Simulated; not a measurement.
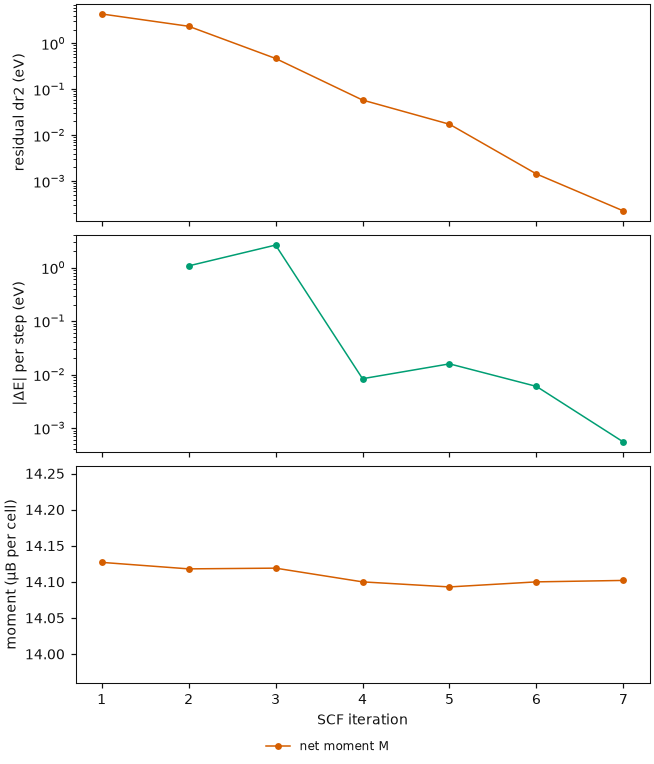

The plot shows the SCF iterations of a calculation: density residual dr2, step-to-step change of the Harris–Foulkes energy, magnetic moments. dr2 is the charge part; the magnetisation has a residual of its own.

EuZnGe (6 atoms in the cell), run with an electronic-structure code.

```
crystal:
  lattice:
    - [4.358993255722, 2.8867571688e-11, 0.0]
    - [-2.179496627886, 3.774998894366, 0.0]
    - [0.0, 0.0, 8.7694069604]
  atoms:
    - { symbol: Eu, position: [0.0, 0.0, 0.5], spin: 7.0 }
    - { symbol: Eu, position: [0.0, 0.0, 0.0], spin: 7.0 }
    - { symbol: Ge, position: [0.6666666666667, 0.3333333333333, 0.25] }
    - { symbol: Ge, position: [0.3333333333333, 0.6666666666667, 0.75] }
    - { symbol: Zn, position: [0.6666666666667, 0.3333333333333, 0.75] }
    - { symbol: Zn, position: [0.3333333333333, 0.6666666666667, 0.25] }
  symmetry: { detect: false }
basis:
  ecutwfc: "18.4 Ry"
  ecutrho_ratio: 4
kpoints:
  mp_grid: { grid: [9, 9, 6] }
hamiltonian:
  xc: pbe
  hubbard: { sites: [{ species: Eu, l: f, u_eff: 6.0 }] }
scf:
  occupations: { method: gaussian, width: 0.05 }
output:
  forces: true
  stress: true
  write_density: true
  write_potential: true
  elf: true
  volumetric_format: npy
magnetization:
  spin_polarized: true
```

Run as:
```bash
dft run input.yaml --threads 4 --pin off --max-ram 7168MiB --backend cpu --events-out ev --progress --plain --runs-dir out
```

Question: Was self-consistency reached?

Answer: It did not finish: the time limit cut it off after 7 iterations. The residual is still falling at the last step (down to 2.3 × 10⁻⁴).

Question: What is the residual at the start and at the end?

Answer: It starts near 4 and ends near 2 × 10⁻⁴ eV.

Question: How do the moments develop?

Answer: The net moment stays at 14.1 μB per cell, though in an unconverged run this needn't be final.

Run time: the run behind this (6 atoms in its input) was stopped at its time limit after 63 s of wall time on 4 threads of Arm Neoverse V2, with a peak memory of 1.9 GiB. The host was shared with other jobs. The program was a development build.
